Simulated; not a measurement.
Run report: AlNi3, single-point calculation (part 3 of 3)

Continued. System: AlNi3 (Fm-3m, 4 atoms in the cell). Method: DFT r2SCAN, scalar-relativistic, plane waves, PAW, spin-polarised; cutoff 500 eV, 14×14×14 k-mesh, Gaussian smearing of 0.1 eV, collinear spins. The structure derives from a Materials Project entry.

Geometry of the input (Å; fractional positions):
```
0.0000  2.8019  2.8019
2.8019  0.0000  2.8019
2.8019  2.8019  0.0000
Al 0.5000  0.5000  0.5000
Ni 0.2500  0.2500  0.2500
Ni 0.0000  0.0000  0.0000
Ni 0.7500  0.7500  0.7500
```

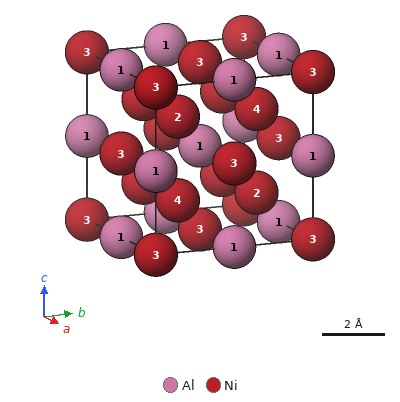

Figure 1. The input geometry (spheres-only view of the cell 4 times as large as that of the calculation, set on its symmetry axes, seen slightly off an axis; atoms are numbered from 1 in the order of the input). An atom can appear more than once, as a periodic image.

Output, continued
```
SCF iter  40: F=-18077.691661 eV  HF=-18077.691661 eV  |F-HF|=8.51e-8  |Δ(HF+E_count)|=   7.87e-8  Δρ=8.27e-6 (↑8.27e-6 ↓7.40e-6)  dr2=9.17e-8  dr2_τ=1.66e-10  dr2_m=1.55e-9  M=-0.000 μB ∫|m|=0.000 μB  β_m=1.20  ethr=2.66e-12  ⟨swp⟩=2.0  Hψ=32602  notcnv=0  κ⁻¹=2.3e-7(r=8)
SCF iter  41: F=-18077.691661 eV  HF=-18077.691661 eV  |F-HF|=2.57e-9  |Δ(HF+E_count)|=   5.26e-9  Δρ=8.10e-7 (↑8.10e-7 ↓7.72e-7)  dr2=6.78e-10  dr2_τ=2.88e-12  dr2_m=3.05e-11  M=0.000 μB ∫|m|=0.000 μB  ethr=2.66e-12  ⟨swp⟩=2.0  Hψ=27021  notcnv=0
SCF 2 converged in 41 iterations: F = -18077.691661 eV  dr2 = 6.78e-10
WARN: the starting moments were not kept: the SCF closed with an absolute magnetisation of 8.6e-5 μB, where they sum to 0.13 μB in size (1 site). That is at most 0.1 of that sum. Measured as dr2_m measures the in/out step, that magnetisation stands 8.6e-9 eV from none, at or under the dr2_threshold of 1.0e-7 eV: it is no larger than a step whose dr2_m would equal this threshold. The system may hold no moment; this SCF shows only that its start led to no more than that. To try another start: raise the starting moments (crystal.atoms[].spin, magnetization.per_species, magnetization.initial_magnetization, or on a non-collinear deck that types none of these the spinor_matrix: blocks that start its atoms; where the total moment is fixed, keep their sum and leave initial_magnetization as it is; typed ones take the place of any that the run laid by itself, positive ones on a crystal's lanthanoids without a Hubbard term where scf.initial_density.shell_occupations: [] is typed) or, if the notice of its spin-set hold's release reads "site moments contracting" or "site moments show no strong build", lengthen the hold (scf.mixing.spin_hold: { on: { confirm: 4 } }). Each may lead to a state that holds a moment. A second SCF, from the converged charge density, with the starting moments and any scf.initial_density.shell_occupations laid on it anew, would have followed, and was not run: the deck does not ask for one (magnetization.retry_lost_moments is false, the default). To let it run, set magnetization.retry_lost_moments: true and run the deck again, where that key's refused combinations let it; where memory then withholds it, that run's warning says so.
this state was not tested for a lower state beside it, because the mixer in use, unlike msr1, does not test its closes by its own steps (another_mixer; see scf.mixing.algorithm and scf.lower_state_search)
SCF converged after 30 iterations
Magnetization: 0.0000 μB (28.5000 up, 28.5000 down)
Absolute magnetization: 0.0001 μB (∫|ρ↑−ρ↓|, with the PAW one-centre terms)
Spin contamination: 0.0000 ħ² per cell (⟨S²⟩ above its minimum at these occupations)
Per-site moments (μB) at R_I (Å): [(-1.1063648554633948e-7, 1.000934071704004), (-1.5040649064457276e-5, 1.0009340717040043), (5.014182371529756e-5, 1.0009340717040043), (-1.5040649064318543e-5, 1.000934071704004)]
Free energy (F): -18077.691661 eV
Harris-Foulkes:  -18077.691661 eV  (|F-HF|=2.35e-9)
Internal energy: -18077.679028 eV  (E = F + TS)
E sigma→0 (E₀):  -18077.685344 eV
Entropy (-TS):   -0.012633 eV (-3.158 meV/atom)
Fermi energy:    16.250453 eV
--- Per-component energies (eV) ---
  E_band       = -976.491677
  E_kinetic    = 879.618551
  E_local      = -11884.835547  (includes V_loc(G=0)·N_el)
  E_nonlocal   = 1938.343397
  E_hartree    = 5074.687266
  E_xc         = -275.151647
  E_vxc        = -385.744441  (∫ρ·V_xc dr)
  E_paw        = -5414.246328  (= ΣΔE_a)
  E_vpaw       = -1701.161568  (= ΣTr[D̂ρ^β])
  E_aug_tail   = 0.000707  (compensation charges beyond the density's cutoff)
  E_vtau       = 27.909337  (kinetic-family band-sum trace: ∫τ·v_τ [+ j·A + Jᵃ·Aᵃ] dr)
  E_ewald      = -8395.135113
  E_core_change = -0.960314  (= ΣΔE_core)
  E_smearing   = -0.012633  (= −TS)
  E_closure    = -0.000000  (closes the sum)
  Σ components = -18077.691661   (vs F -18077.691661, Δ=0.00e0)
--- Forces (eV/Å), atoms counted from 1 ---
  atom   1  Al    -0.00000000     0.00000000    -0.00000000
  atom   2  Ni     0.00000000     0.00000000     0.00000000
  atom   3  Ni    -0.00000000    -0.00000000    -0.00000000
  atom   4  Ni     0.00000000    -0.00000000    -0.00000000
  max |Σ_I F_I| component: 9.25e-17 eV/Å
--- Stress (GPa, compression-positive) ---
       -0.005494      -0.000000       0.000000
       -0.000000      -0.005494       0.000000
       -0.000000       0.000000      -0.005494
  P = ⅓ Tr σ = -0.0055 GPa (-0.055 kbar)
--- Band table (eV; the first three rows and the last of 208) ---
  k-point 0 ↑: bands = ["-90.4138", "-90.4049", "-90.1513", "-49.3551", "-49.3551", "-49.3551", "-49.3413", "-49.3413", "-49.3413", "-49.0717", "-49.0717", "-49.0717", "5.5269", "12.4756", "12.4756", "12.5923", "12.5923", "12.5923", "13.8199", "13.8199", "13.8199", "15.2864", "15.2864", "15.2864", "15.6596", "15.6596", "15.6831", "15.6831", "21.8727", "21.8727", "21.8727", "22.4135", "22.4135", "22.4135", "24.2260"]
  k-point 1 ↑: bands = ["-90.4136", "-90.4050", "-90.1514", "-49.3567", "-49.3553", "-49.3553", "-49.3413", "-49.3413", "-49.3394", "-49.0720", "-49.0714", "-49.0714", "5.6067", "12.4294", "12.4294", "12.5504", "12.6813", "12.6813", "13.8088", "13.8106", "13.8106", "15.2140", "15.2379", "15.2379", "15.6517", "15.6517", "15.7040", "15.7040", "20.8305", "21.5876", "21.5876", "22.7288", "22.7288", "22.8093", "24.5145"]
  k-point 2 ↑: bands = ["-90.4131", "-90.4053", "-90.1516", "-49.3594", "-49.3560", "-49.3560", "-49.3413", "-49.3413", "-49.3361", "-49.0728", "-49.0708", "-49.0708", "5.8442", "12.3911", "12.3911", "12.4207", "12.8422", "12.8422", "13.7458", "13.7858", "13.7858", "15.0373", "15.1159", "15.1159", "15.6317", "15.6317", "15.7427", "15.7427", "19.4841", "21.2183", "21.2183", "22.7926", "23.0167", "23.0167", "24.8326"]
  k-point 103 ↓: bands = ["-90.4085", "-90.4081", "-90.1533", "-49.3820", "-49.3600", "-49.3597", "-49.3477", "-49.3240", "-49.3234", "-49.0758", "-49.0708", "-49.0631", "9.9156", "10.8290", "11.2889", "11.7924", "13.3412", "13.5858", "13.7360", "13.7559", "14.0749", "14.1928", "14.7123", "14.7748", "15.5138", "15.5988", "15.6698", "15.6874", "16.1263", "16.2205", "16.2566", "23.3868", "23.5700", "25.0536", "25.1199"]
--- Löwdin populations: 4 sites ---
  site symbol       q [e]    m [muB]
     0     Al      3.6846    -0.0000
     1     Ni     17.5869    -0.0000
     2     Ni     17.6106     0.0000
     3     Ni     17.5869    -0.0000
  spilling = 0.009318 (of n_electrons = 57.000000)
```

File populations.tsv
```
# site	symbol	l	j	q_up	q_dn
# orbitals = lowdin
# n_electrons = 57.000000
# spilling = 0.009318
0	Al	0_3S	-	0.558705	0.558705
0	Al	1_3P	-	1.283581	1.283584
1	Ni	0_3S	-	0.992264	0.992264
1	Ni	0_4S	-	0.314381	0.314382
1	Ni	1_3P	-	2.996596	2.996596
1	Ni	2_3D	-	4.490186	4.490198
2	Ni	0_3S	-	0.995646	0.995646
2	Ni	0_4S	-	0.353035	0.353034
2	Ni	1_3P	-	2.998346	2.998346
2	Ni	2_3D	-	4.458277	4.458229
3	Ni	0_3S	-	0.992264	0.992264
3	Ni	0_4S	-	0.314381	0.314382
3	Ni	1_3P	-	2.996596	2.996596
3	Ni	2_3D	-	4.490186	4.490198
```

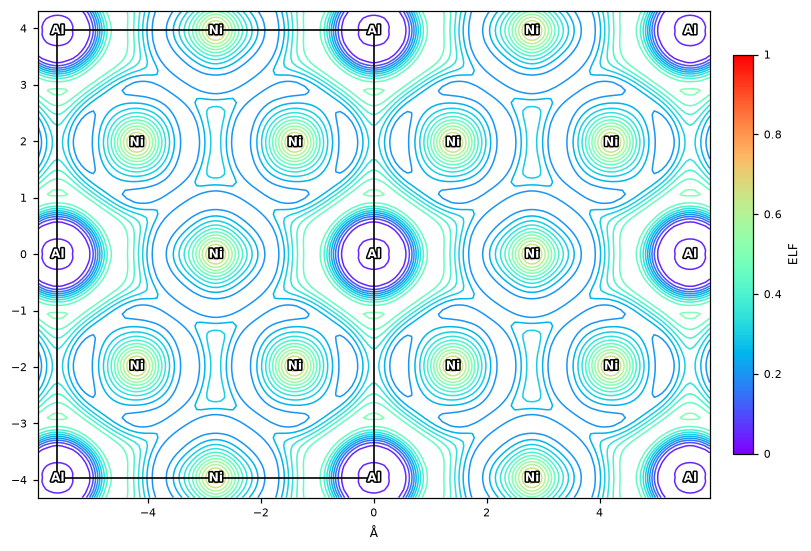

Figure 2. Electron localisation function on the (101) plane of the conventional cell. Ni–Ni (2.43 Å): the ELF is about 0.25 at the midpoint (no shared electron pair). The strong features right at Ni lie inside the PAW spheres (semicore, d or f shells) and say nothing about bonding. The fields are those of the smooth PAW valence density.

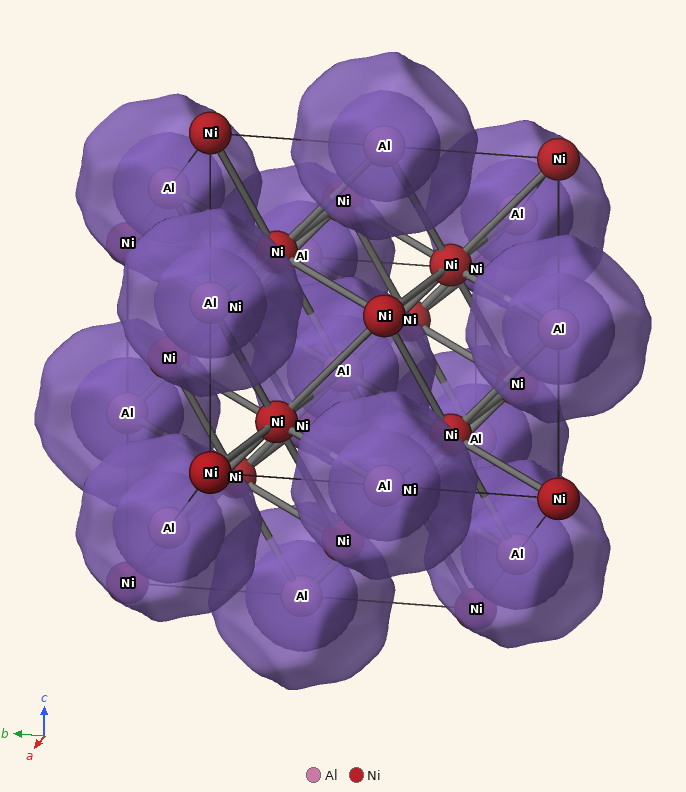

Figure 3. Isosurface of the ELF at 0.4 (purple), seen at an oblique angle. Core shells and regions of very low density are left out. Sticks mark near contacts. The outline is the cell set on symmetry axes. Profiles from the grid: Al–Ni (2.43 Å): the ELF is about 0.40 at the midpoint, which marks nearly free electrons, as in a simple metal. Ni–Ni (2.43 Å): the ELF is about 0.25 at the midpoint; no localised pair between them.

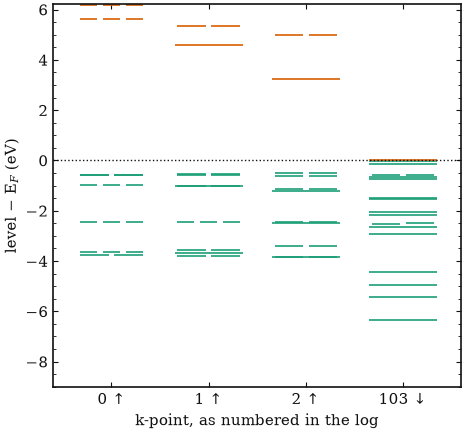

Figure 4. Kohn–Sham levels near the Fermi level (dotted) at the few k-points that the log prints; levels within 0.02 eV of each other stand side by side. The system is metallic on the full mesh.

Results in brief

| quantity | value |
| --- | --- |
| outcome | converged |
| space group (tolerance 0.01 Å) | Fm-3m (225) |
| electrons treated | 57 |
| free energy | −18077.6917 eV |
| Fermi energy | 16.250 eV |
| gap on the k-point mesh | none (metallic) |
| net moment of the cell | 0.00 μB |
| integrated absolute moment | 0.00 μB |
| pressure | −0.01 GPa |
| largest force (length of the vector) | under 0.001 eV/Å |
| wall time | 4.8 min |
| peak memory | 0.69 GiB |

The electronic state found may not be the lowest one. The program warns: starting moments were lost or changed; no lower state was ruled out.
